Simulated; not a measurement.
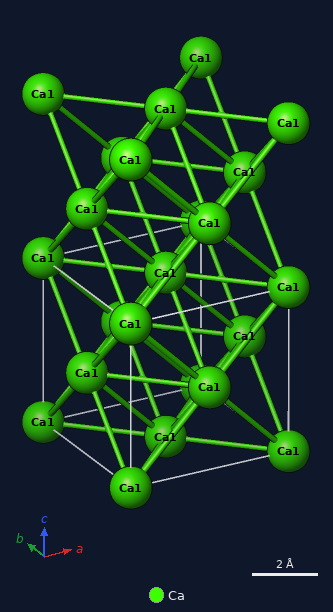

The starting point is a symmetric starting cell of Ca. The picture is a ball-and-stick view of the conventional cell (4 times the calculation's cell), repeated 1 × 1 × 2 with one cell outlined, seen from a free direction. Lengths and directions refer to the drawn axes.

Method: DFT PBE, scalar-relativistic, plane waves, PAW. Set-up: plane-wave cutoff 420 eV; k-point mesh 14 × 14 × 14; occupations gaussian; smearing width 0.1 eV; no spin polarisation.

Now this is done to it. All lengths are scaled by +1.6 % (volume +5.0 %), the atoms keeping their fractional coordinates. No relaxation follows. The starting cell wasn't computed here and needn't be at equilibrium, so the pressure needn't be due to the change alone.

### What is the effect?

The pressure is −1.2 GPa (not all of it need come from the change, since the unchanged cell can be under pressure at this level too). All forces vanish by symmetry. Some distances before and after: Ca–Ca 3.952 → 4.017 Å. The space group stays Fm-3m (No. 225).

Drawn alike, the variant:

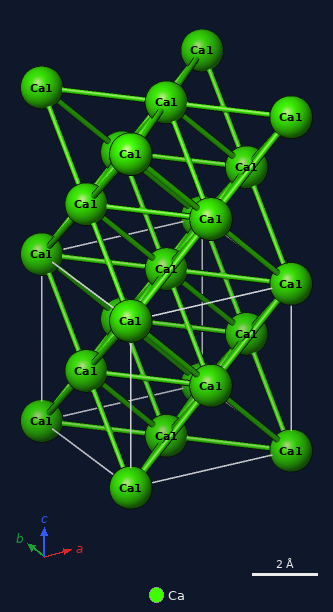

Timing: the PBE single point behind this took 13 s on one thread (processor not recorded). Launch command: `dft run input.yaml --threads 1 --pin off --max-ram 1331MiB --backend cpu --events-out ev --progress --plain --runs-dir out`. The program was a development build.
